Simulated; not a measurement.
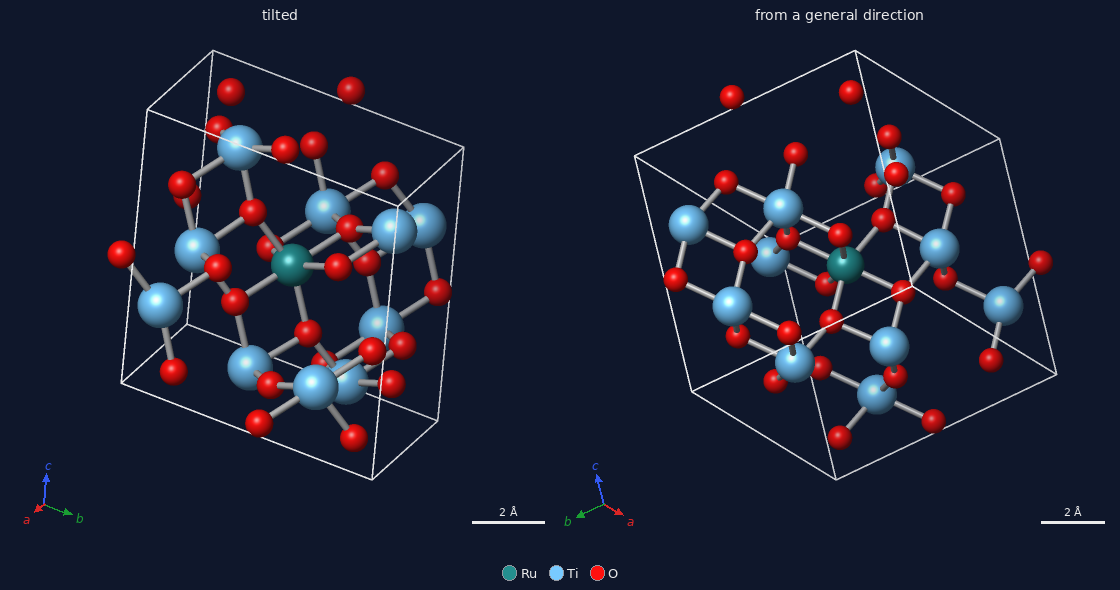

An orthographic ball-and-stick view of the structure, slightly off an axis and from a general direction. Thin lines show the supercell, with boundary atoms drawn in all their periodic places. The host is TiO2, in a cell of 30 sites, and the cell carries a charge of -1.

**Which defect is modelled here, and what are its neighbours?**

Ruthenium on a titanium site (a substitutional impurity). It is bonded to six O at about 2.0 Å. Not all metal-metal contacts are counted.

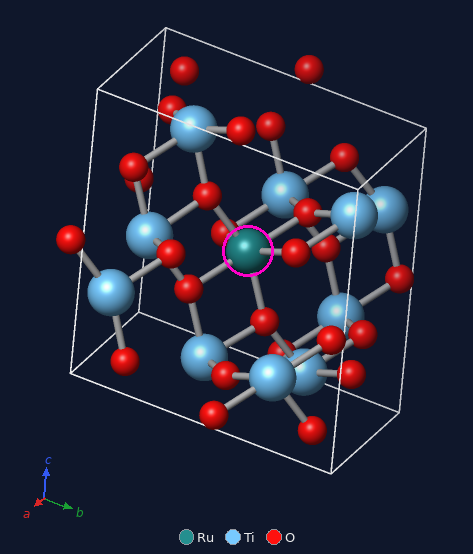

The same cell with a ring at the defect's site.

The atoms were relaxed in the host's cell with DFT PBE+U, scalar-relativistic, plane waves, PAW.

Timing: the PBE+U relaxation behind this (30 atoms in its input) took 37 s (wall time) on 4 threads of AMD EPYC 9R45 (Zen 5), with a peak memory of 1.5 GiB. The machine was shared, so the time is rough. The program was a development build.
